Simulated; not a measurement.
## Nudged elastic band, with input and output: Sn$_{4}$O$_{8}$F (charge −1) (part 1 of 2)

The run: nudged elastic band of Sn$_{4}$O$_{8}$F (defect cell, 13 atoms in the cell, total charge −1). Method and program: DFT PBE, scalar-relativistic, plane waves, PAW, no spin polarisation.

The structure derives from a Materials Project entry. It belongs to a series of runs on one base structure; here: climbing-image band for the jump of F by 1.63 A. Figures and captions count atoms from 1; the log counts them from 0 in places.

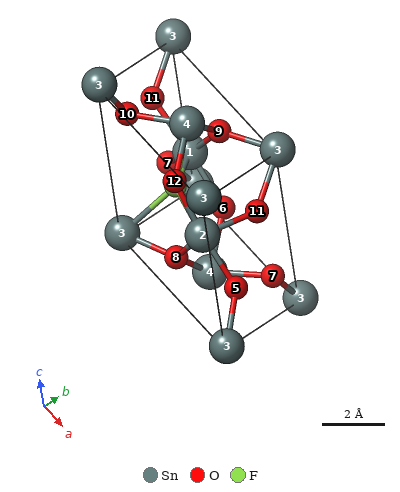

Fig. 1: The starting structure (ball-and-stick view of the cell of the calculation, seen slightly off an axis; atoms are numbered from 1 in the order of the input).

The input
```yaml
crystal:
  lattice:
    - [-4.8265176369, 0.0, 3.238166658]
    - [4.8265176369, 0.0, 3.238166658]
    - [0.0, 4.8283676022, -3.238166658]
  atoms:
    - { symbol: Sn, position: [0.2515779048, 0.7503862703, 0.5185448229] }
    - { symbol: Sn, position: [0.7181784517, 0.2469108349, 0.4814236226] }
    - { symbol: Sn, position: [-0.000296443, 0.0320037852, 0.0153377019] }
    - { symbol: Sn, position: [0.5032061459, 0.498359533, -0.0144631478] }
    - { symbol: O, position: [-0.0657214792, 0.3281321751, 0.2630117425] }
    - { symbol: O, position: [0.4928642219, 0.7961412005, 0.3135201094] }
    - { symbol: O, position: [0.9538304468, 0.7812498062, 0.2107704566] }
    - { symbol: O, position: [0.4217247795, 0.1982780127, 0.1199046699] }
    - { symbol: O, position: [0.5647683144, 0.8143775741, 0.8788394972] }
    - { symbol: O, position: [0.0568753816, 0.2572287111, 0.7896232814] }
    - { symbol: O, position: [0.9687295974, 0.6930347911, 0.6864798906] }
    - { symbol: O, position: [0.550334405, 0.1852902489, 0.7360122596] }
    - { symbol: F, position: [0.3671223494, 0.3813340442, 0.4984195363] }
total_charge: -1
basis:
  ecutwfc: 420
  xc_grid: 2
kpoints:
  mp_grid: { grid: [3, 3, 3], shift: [0.0, 0.0, 0.0] }
hamiltonian:
  xc: pbe
scf:
  occupations: { method: gaussian, width: 0.02 }
output:
  forces: true
neb:
  images: 5
  f_tol: 0.05
  max_iterations: 70
  order_check: false
  final_atoms:
    - { symbol: Sn, position: [0.2484220952, 0.7496137297, 0.4814551771] }
    - { symbol: Sn, position: [0.7818215483, 0.2530891651, 0.5185763774] }
    - { symbol: Sn, position: [-0.0032061459, 0.001640467, 0.0144631478] }
    - { symbol: Sn, position: [0.500296443, 0.4679962148, -0.0153377019] }
    - { symbol: O, position: [-0.050334405, 0.3147097511, 0.2639877404] }
    - { symbol: O, position: [0.5312704026, 0.8069652089, 0.3135201094] }
    - { symbol: O, position: [0.9352316856, 0.6856224259, 0.1211605028] }
    - { symbol: O, position: [0.4431246184, 0.2427712889, 0.2103767186] }
    - { symbol: O, position: [0.5461695532, 0.7187501938, 0.7892295434] }
    - { symbol: O, position: [0.0782752205, 0.3017219873, 0.8800953301] }
    - { symbol: O, position: [1.0071357781, 0.7038587995, 0.6864798906] }
    - { symbol: O, position: [0.5657214792, 0.1718678249, 0.7369882575] }
    - { symbol: F, position: [0.1328776506, 0.1186659558, 0.5015804637] }
```

Run on 4 threads of Intel Xeon (Sapphire Rapids), 16 GiB of memory available, shared host.

Run as:
```bash
dft run input.yaml --threads 4 --pin off --max-ram 8192MiB --backend cpu --events-out ev --progress --plain --runs-dir out
```

The program's output
```
Warning: neb: disabling space-group detection — the band's intermediate images generally break the endpoint symmetry, so no spatial operation reduces the k-mesh or symmetrises the density, except that a semilocal band can use its path's symmetry ahead of convergence; time reversal is kept, so that k and −k are solved as one point where they differ and the mesh holds both, and exact exchange and, on two spinor components, a DFT+U term hold to it where the run has them: on two components no moment then forms, and a state that bears one, which a typed moment (crystal.atoms[].spin; refused beside efield: under a hybrid functional) reaches, can lie lower, under hf by electronvolts; crystal.symmetry.detect: false (a key that needs symmetry detection or time reversal refuses this as the deck is read) with time_reversal: false beside it drops time reversal too
Engine: dft, x86_64-unknown-linux-gnu
Pseudopotentials: kind: paw
Pseudopotential: Sn, paw, valence charge 14, recommended cutoff 420 eV (normal), Sn.paw
Pseudopotential: O, paw, valence charge 6, recommended cutoff 420 eV (normal), O.paw
Pseudopotential: F, paw, valence charge 7, recommended cutoff 420 eV (normal), F.paw
Functional definition: PBE
  parameter kappa = 0.804
  parameter beta = 0.06672455060314922
  exchange = pbe_x(kappa = kappa, mu = beta*pi^2/3)
  correlation = pbe_c(beta = beta)
parallel-image band execution: 2 concurrent image workers
NEB image 0
Crystal: 13 atoms, lattice volume = 150.926 Å³
Basis set: ecut = 420 eV, 2975 PW (Γ), exchange–correlation on 80×80×80 points (8 copies of the dense FFT grid, shifted against one another)
Bands: 69, of which v1, the nominal top of the filled ones, is band 56 counted from 1 (55 counted from 0)
Symmetry: 1 space group operations
k-points: 14 of 27 (time reversal used)
Non-local potential: Sn, projectors of the file, l = 0: 2, l = 1: 2, l = 2: 2, l = 3: 2
Non-local potential: O, projectors of the file, l = 0: 2, l = 1: 2, l = 2: 1
Non-local potential: F, projectors of the file, l = 0: 2, l = 1: 2, l = 2: 1
PAW form: soft (Blöchl's): semilocal exchange-correlation on the pseudo side does not see the compensation charge
PAW one-centre angular grid: Sn, 590 points (default); XC on 64 Gauss nodes
PAW one-centre angular grid: O, 110 points (default); XC on 64 Gauss nodes
PAW one-centre angular grid: F, 110 points (default); XC on 64 Gauss nodes
Initial density: superposition of atomic densities (neutral atoms scaled as one to the charged cell's electrons: chi_scale 0, normalization atom), corrected by the library's trained network
Initial wavefunctions: pseudopotential atomic-orbital guess
Functional: x = pbe(κ = 0.804, μ = 0.2195149727645171), c = pbe(β = 0.06672455060314922)
SCF iter   1: F=—  HF=-29430.394727 eV  |F-HF|=—  |Δ(HF+E_count)|=         —  Δρ=2.06e-2  dr2=5.19e-1  ethr=1.77e-3  ⟨swp⟩=6.3  Hψ=3903  notcnv=0  defer=15
preconditioner: auto → Resta (q_TF=auto, 2.596 Å⁻¹)  ε∞=3.9  [insulator: Δε(μ)=0.686 eV  Ē_g=18.754 eV  σ=0.020 eV  W_gap=1.00  n_scr=42 (ndim 8)  ℏωp=32.0 eV  f_vac=0.025  D(μ)=0.00/eV (n_scr^D=0)  ε∞_Penn≈3.9]
SCF iter   2: F=—  HF=-29430.184936 eV  |F-HF|=—  |Δ(HF+E_count)|=   2.10e-1  Δρ=8.86e-3  dr2=1.19e-1  ethr=4.64e-4  ⟨swp⟩=2.0  Hψ=1860  notcnv=0  defer=124
SCF iter   3: F=—  HF=-29430.130130 eV  |F-HF|=—  |Δ(HF+E_count)|=   5.48e-2  Δρ=4.68e-3  dr2=3.13e-2  ethr=1.06e-4  ⟨swp⟩=2.8  Hψ=1685  notcnv=0  defer=124
SCF iter   4: F=—  HF=-29430.122085 eV  |F-HF|=—  |Δ(HF+E_count)|=   8.05e-3  Δρ=1.43e-3  dr2=3.41e-3  ethr=2.79e-5  ⟨swp⟩=2.0  Hψ=1684  notcnv=0  defer=124
SCF iter   5: F=—  HF=-29430.121187 eV  |F-HF|=—  |Δ(HF+E_count)|=   8.98e-4  Δρ=4.29e-4  dr2=2.79e-4  ethr=3.05e-6  ⟨swp⟩=2.0  Hψ=1210  notcnv=0  defer=124
SCF iter   6: F=—  HF=-29430.121209 eV  |F-HF|=—  |Δ(HF+E_count)|=   2.17e-5  Δρ=2.32e-4  dr2=6.80e-5  ethr=2.49e-7  ⟨swp⟩=2.0  Hψ=1626  notcnv=0  defer=124
SCF iter   7: F=—  HF=-29430.121216 eV  |F-HF|=—  |Δ(HF+E_count)|=   7.26e-6  Δρ=4.51e-5  dr2=3.20e-6  ethr=6.07e-8  ⟨swp⟩=2.0  Hψ=1626  notcnv=0  defer=124
SCF iter   8: F=—  HF=-29430.121219 eV  |F-HF|=—  |Δ(HF+E_count)|=   2.86e-6  Δρ=4.39e-5  dr2=2.08e-6  ethr=2.85e-9  ⟨swp⟩=2.0  Hψ=1626  notcnv=0  defer=124
SCF iter   9: F=-29430.121219 eV  HF=-29430.121219 eV  |F-HF|=1.66e-8  |Δ(HF+E_count)|=   1.25e-7  Δρ=6.23e-6  dr2=6.14e-8  ethr=8.93e-11  ⟨swp⟩=4.0  Hψ=4096  notcnv=0
SCF 1 converged in 9 iterations: F = -29430.121219 eV  dr2 = 6.14e-8
  greatest PAW one-centre occupation: 0.996 electrons in one spin orbital (limit 2), on the Sn atom at site 1 (counted from 0), in its partial waves of l = 2
NSCF: frozen V_eff on 14 k-points
NEB image 6
SCF iter   1: F=—  HF=-29430.394785 eV  |F-HF|=—  |Δ(HF+E_count)|=         —  Δρ=2.06e-2  dr2=5.19e-1  ethr=1.77e-3  ⟨swp⟩=6.3  Hψ=3901  notcnv=0  defer=14
SCF iter   2: F=—  HF=-29430.184991 eV  |F-HF|=—  |Δ(HF+E_count)|=   2.10e-1  Δρ=8.85e-3  dr2=1.19e-1  ethr=4.64e-4  ⟨swp⟩=2.0  Hψ=1866  notcnv=0  defer=124
SCF iter   3: F=—  HF=-29430.130155 eV  |F-HF|=—  |Δ(HF+E_count)|=   5.48e-2  Δρ=4.68e-3  dr2=3.13e-2  ethr=1.06e-4  ⟨swp⟩=2.6  Hψ=1683  notcnv=0  defer=124
SCF iter   4: F=—  HF=-29430.122085 eV  |F-HF|=—  |Δ(HF+E_count)|=   8.07e-3  Δρ=1.43e-3  dr2=3.41e-3  ethr=2.80e-5  ⟨swp⟩=2.0  Hψ=1684  notcnv=0  defer=124
SCF iter   5: F=—  HF=-29430.121188 eV  |F-HF|=—  |Δ(HF+E_count)|=   8.98e-4  Δρ=4.28e-4  dr2=2.77e-4  ethr=3.04e-6  ⟨swp⟩=2.0  Hψ=1210  notcnv=0  defer=124
SCF iter   6: F=—  HF=-29430.121212 eV  |F-HF|=—  |Δ(HF+E_count)|=   2.49e-5  Δρ=2.32e-4  dr2=6.79e-5  ethr=2.47e-7  ⟨swp⟩=2.0  Hψ=1626  notcnv=0  defer=124
SCF iter   7: F=—  HF=-29430.121216 eV  |F-HF|=—  |Δ(HF+E_count)|=   3.42e-6  Δρ=4.51e-5  dr2=3.17e-6  ethr=6.06e-8  ⟨swp⟩=2.0  Hψ=1626  notcnv=0  defer=124
SCF iter   8: F=—  HF=-29430.121219 eV  |F-HF|=—  |Δ(HF+E_count)|=   2.86e-6  Δρ=4.38e-5  dr2=2.07e-6  ethr=2.83e-9  ⟨swp⟩=2.0  Hψ=1626  notcnv=0  defer=124
SCF iter   9: F=-29430.121219 eV  HF=-29430.121219 eV  |F-HF|=1.78e-8  |Δ(HF+E_count)|=   1.27e-7  Δρ=6.10e-6  dr2=6.00e-8  ethr=8.93e-11  ⟨swp⟩=4.0  Hψ=4093  notcnv=0
SCF 2 converged in 9 iterations: F = -29430.121219 eV  dr2 = 6.00e-8
[... from here on the iterations of each SCF are left out, up to the last one ...]
NSCF: frozen V_eff on 14 k-points
NEB end point (image 0): max|allowed force component| = 1.329e-2 eV/Å (the criterion of neb.relax_end_points is 1.000e-2)
NEB end point (image 6): max|allowed force component| = 1.329e-2 eV/Å (the criterion of neb.relax_end_points is 1.000e-2)
NEB image 1
preconditioner: auto → Resta (q_TF=auto, 2.596 Å⁻¹)  ε∞=3.9  [insulator: Δε(μ)=0.384 eV  Ē_g=18.800 eV  σ=0.020 eV  W_gap=1.00  n_scr=42 (ndim 8)  ℏωp=32.0 eV  f_vac=0.026  D(μ)=0.00/eV (n_scr^D=0)  ε∞_Penn≈3.9]
SCF 3 converged in 10 iterations: F = -29430.030807 eV  dr2 = 7.64e-8
NEB image 2
preconditioner: auto → Resta (q_TF=auto, 2.596 Å⁻¹)  ε∞=3.9  [insulator: Δε(μ)=0.194 eV  Ē_g=18.822 eV  σ=0.020 eV  W_gap=1.00  n_scr=42 (ndim 8)  ℏωp=32.0 eV  f_vac=0.025  D(μ)=0.00/eV (n_scr^D=0)  ε∞_Penn≈3.9]
preconditioner: auto → LDOS  [insulator: Δε(μ)=1.727 eV  Ē_g=18.951 eV  σ=0.020 eV  W_gap=0.69  n_scr=42 (ndim 8)  ℏωp=32.0 eV  f_vac=0.024  D(μ)=7.27/eV (n_scr^D=70)  ε∞_Penn≈3.8  β→1.0]
SCF 4 converged in 14 iterations: F = -29429.891311 eV  dr2 = 9.04e-9
NEB image 3
preconditioner: auto → Resta (q_TF=auto, 2.596 Å⁻¹)  ε∞=3.9  [insulator: Δε(μ)=0.137 eV  Ē_g=18.829 eV  σ=0.020 eV  W_gap=1.00  n_scr=42 (ndim 8)  ℏωp=32.0 eV  f_vac=0.024  D(μ)=0.00/eV (n_scr^D=0)  ε∞_Penn≈3.9]
preconditioner: auto → LDOS  [insulator: Δε(μ)=1.581 eV  Ē_g=18.953 eV  σ=0.020 eV  W_gap=0.71  n_scr=42 (ndim 8)  ℏωp=32.0 eV  f_vac=0.023  D(μ)=7.39/eV (n_scr^D=70)  ε∞_Penn≈3.8  β→1.0]
SCF 5 converged in 13 iterations: F = -29429.830007 eV  dr2 = 8.44e-8
NEB image 4
SCF 6 converged in 14 iterations: F = -29429.891311 eV  dr2 = 8.30e-9
NEB image 5
SCF 7 converged in 10 iterations: F = -29430.030807 eV  dr2 = 7.88e-8
NEB iter   1: max|band force component| = 9.954e-1 eV/Å  barrier→ = 0.2912 eV  barrier← = 0.2912 eV  Δτ_max = 0.1290 Å  (79 SCF iters)
NEB image 1
Initial density: handed on by an earlier stage of this run
Initial wavefunctions: those handed on with the density
preconditioner: auto → Resta (q_TF=auto, 2.596 Å⁻¹)  ε∞=3.8  [insulator: Δε(μ)=0.305 eV  Ē_g=18.991 eV  σ=0.020 eV  W_gap=1.00  n_scr=42 (ndim 8)  ℏωp=32.0 eV  f_vac=0.020  D(μ)=0.00/eV (n_scr^D=0)  ε∞_Penn≈3.8]
SCF 8 converged in 9 iterations: F = -29430.072992 eV  dr2 = 5.62e-8
NEB image 2
preconditioner: auto → Resta (q_TF=auto, 2.596 Å⁻¹)  ε∞=3.8  [insulator: Δε(μ)=0.132 eV  Ē_g=18.991 eV  σ=0.020 eV  W_gap=1.00  n_scr=42 (ndim 8)  ℏωp=32.0 eV  f_vac=0.020  D(μ)=0.00/eV (n_scr^D=0)  ε∞_Penn≈3.8]
SCF 9 converged in 9 iterations: F = -29430.008628 eV  dr2 = 3.81e-8
NEB image 3
preconditioner: auto → LDOS  [insulator: Δε(μ)=0.052 eV  Ē_g=18.987 eV  σ=0.020 eV  W_gap=0.92  n_scr=42 (ndim 8)  ℏωp=32.0 eV  f_vac=0.019  D(μ)=1.56/eV (n_scr^D=12)  ε∞_Penn≈3.8  β→1.0]
preconditioner: auto → Resta (q_TF=auto, 2.596 Å⁻¹)  ε∞=3.8  [insulator: Δε(μ)=0.153 eV  Ē_g=18.991 eV  σ=0.020 eV  W_gap=1.00  n_scr=42 (ndim 8)  ℏωp=32.0 eV  f_vac=0.019  D(μ)=0.00/eV (n_scr^D=0)  ε∞_Penn≈3.8  β→0.5]
SCF 10 converged in 9 iterations: F = -29429.975285 eV  dr2 = 1.72e-8
NEB image 4
SCF 11 converged in 9 iterations: F = -29430.008628 eV  dr2 = 3.80e-8
NEB image 5
SCF 12 converged in 9 iterations: F = -29430.072992 eV  dr2 = 5.62e-8
NEB iter   2: max|band force component| = 4.025e-1 eV/Å  barrier→ = 0.1459 eV  barrier← = 0.1459 eV  CI = image 3  Δτ_max = 0.0461 Å  (45 SCF iters)
[... from here on the SCF iterations and repeated set-up lines of each step are left out, up to the last step ...]
NEB image 1
SCF 13 converged in 8 iterations: F = -29430.088634 eV  dr2 = 1.54e-8
NEB image 2
SCF 14 converged in 8 iterations: F = -29430.031747 eV  dr2 = 2.18e-8
NEB image 3
SCF 15 converged in 9 iterations: F = -29430.005034 eV  dr2 = 5.33e-9
NEB image 4
SCF 16 converged in 8 iterations: F = -29430.031747 eV  dr2 = 2.18e-8
NEB image 5
SCF 17 converged in 8 iterations: F = -29430.088634 eV  dr2 = 1.54e-8
NEB iter   3: max|band force component| = 1.574e-1 eV/Å  barrier→ = 0.1162 eV  barrier← = 0.1162 eV  CI = image 3  Δτ_max = 0.0440 Å  (41 SCF iters)
NEB image 1
SCF 18 converged in 7 iterations: F = -29430.091943 eV  dr2 = 4.06e-8
NEB image 2
SCF 19 converged in 8 iterations: F = -29430.041929 eV  dr2 = 5.82e-8
NEB image 3
SCF 20 converged in 8 iterations: F = -29430.018503 eV  dr2 = 6.70e-8
NEB image 4
SCF 21 converged in 8 iterations: F = -29430.041929 eV  dr2 = 5.83e-8
NEB image 5
SCF 22 converged in 7 iterations: F = -29430.091943 eV  dr2 = 4.22e-8
NEB iter   4: max|band force component| = 7.052e-2 eV/Å  barrier→ = 0.1027 eV  barrier← = 0.1027 eV  CI = image 3  Δτ_max = 0.0381 Å  (38 SCF iters)
NEB image 1
preconditioner: auto → Resta (q_TF=auto, 2.596 Å⁻¹)  ε∞=3.8  [insulator: Δε(μ)=0.315 eV  Ē_g=19.021 eV  σ=0.020 eV  W_gap=1.00  n_scr=42 (ndim 8)  ℏωp=32.0 eV  f_vac=0.020  D(μ)=0.00/eV (n_scr^D=0)  ε∞_Penn≈3.8]
SCF 23 converged in 7 iterations: F = -29430.094393 eV  dr2 = 9.12e-8
NEB image 2
preconditioner: auto → Resta (q_TF=auto, 2.596 Å⁻¹)  ε∞=3.8  [insulator: Δε(μ)=0.140 eV  Ē_g=19.048 eV  σ=0.020 eV  W_gap=1.00  n_scr=42 (ndim 8)  ℏωp=32.0 eV  f_vac=0.022  D(μ)=0.00/eV (n_scr^D=0)  ε∞_Penn≈3.8]
SCF 24 converged in 7 iterations: F = -29430.045372 eV  dr2 = 7.03e-8
NEB image 3
preconditioner: auto → Resta (q_TF=auto, 2.596 Å⁻¹)  ε∞=3.8  [insulator: Δε(μ)=0.077 eV  Ē_g=19.059 eV  σ=0.020 eV  W_gap=0.99  n_scr=42 (ndim 8)  ℏωp=32.0 eV  f_vac=0.022  D(μ)=0.20/eV (n_scr^D=0)  ε∞_Penn≈3.8]
SCF 25 converged in 7 iterations: F = -29430.022368 eV  dr2 = 7.95e-8
NEB image 4
SCF 26 converged in 7 iterations: F = -29430.045372 eV  dr2 = 7.09e-8
NEB image 5
iter 1 solved again at ethr=5.15e-6 eV; its pass at ethr=3.10e-3 eV (dr2=5.76e-3 eV) is discarded
SCF iter   1: F=—  HF=-29430.095154 eV  |F-HF|=—  |Δ(HF+E_count)|=         —  Δρ=3.99e-3  dr2=5.92e-3  ethr=5.15e-6  ⟨swp⟩=4.5  Hψ=3754  notcnv=0
SCF iter   2: F=—  HF=-29430.094431 eV  |F-HF|=—  |Δ(HF+E_count)|=   7.23e-4  Δρ=1.98e-3  dr2=1.58e-3  ethr=5.15e-6  ⟨swp⟩=2.0  Hψ=1377  notcnv=0
SCF iter   3: F=—  HF=-29430.094404 eV  |F-HF|=—  |Δ(HF+E_count)|=   2.68e-5  Δρ=2.43e-4  dr2=8.25e-5  ethr=1.41e-6  ⟨swp⟩=2.6  Hψ=1702  notcnv=0
SCF iter   4: F=—  HF=-29430.094400 eV  |F-HF|=—  |Δ(HF+E_count)|=   3.68e-6  Δρ=2.04e-4  dr2=5.23e-5  ethr=7.36e-8  ⟨swp⟩=2.0  Hψ=1451  notcnv=0
SCF iter   5: F=—  HF=-29430.094392 eV  |F-HF|=—  |Δ(HF+E_count)|=   8.29e-6  Δρ=4.94e-5  dr2=2.54e-6  ethr=4.67e-8  ⟨swp⟩=2.0  Hψ=1282  notcnv=0
SCF iter   6: F=—  HF=-29430.094393 eV  |F-HF|=—  |Δ(HF+E_count)|=   9.20e-7  Δρ=1.49e-5  dr2=2.04e-7  ethr=2.27e-9  ⟨swp⟩=2.0  Hψ=1298  notcnv=0
SCF iter   7: F=-29430.094393 eV  HF=-29430.094393 eV  |F-HF|=4.39e-8  |Δ(HF+E_count)|=   2.20e-7  Δρ=9.28e-6  dr2=9.12e-8  ethr=8.93e-11  ⟨swp⟩=5.0  Hψ=3413  notcnv=0
SCF 27 converged in 7 iterations: F = -29430.094393 eV  dr2 = 9.12e-8
NEB image 1
NSCF: frozen V_eff on 14 k-points
NEB image 2
NSCF: frozen V_eff on 14 k-points
NEB image 4
NSCF: frozen V_eff on 14 k-points
NEB image 5
NSCF: frozen V_eff on 14 k-points
NEB image 3
NSCF: frozen V_eff on 14 k-points
the band table was solved once a step of the walk had ended and its energy, with any forces and stress, was formed, with the checks that follow a solve (3753 applications of the Hamiltonian). They found nothing against the state; the energy, forces and stress were not computed again (output.eigenvalues in the input reference)
NEB iter   5: max|band force component| = 3.273e-2 eV/Å  barrier→ = 0.0989 eV  barrier← = 0.0989 eV  CI = image 3  Δτ_max = 0.0000 Å  (35 SCF iters)
```

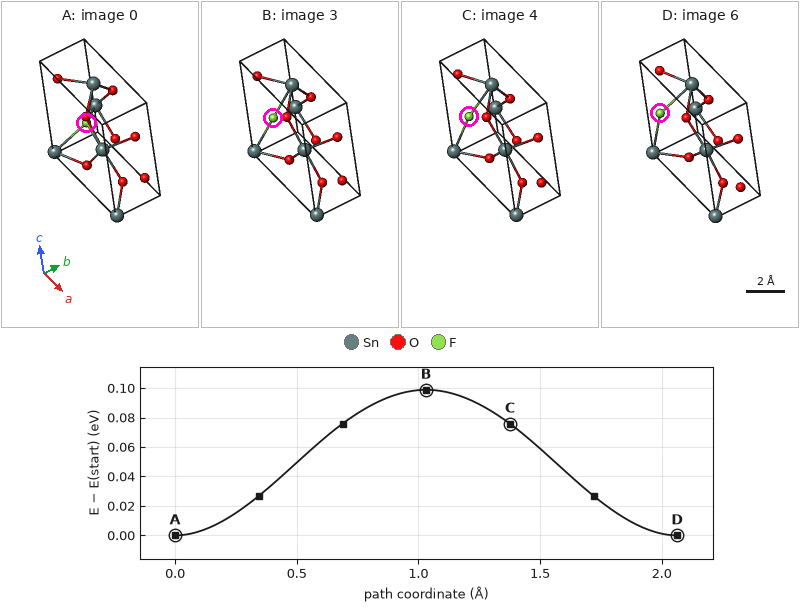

Fig. 2: Images of the last band (counted from 0; ball-and-stick, simulation cell, seen slightly off an axis), with the moving atom and its periodic copies ringed, above the energy along the path; the line is a cubic interpolation that uses the forces. The highest image is number 3, 0.099 eV above the start and 0.099 eV above the end (the climbing image); start and end have the same energy. The path is 2.06 Å long, and F13 moves most (1.63 Å). The band converged in 5 iterations.
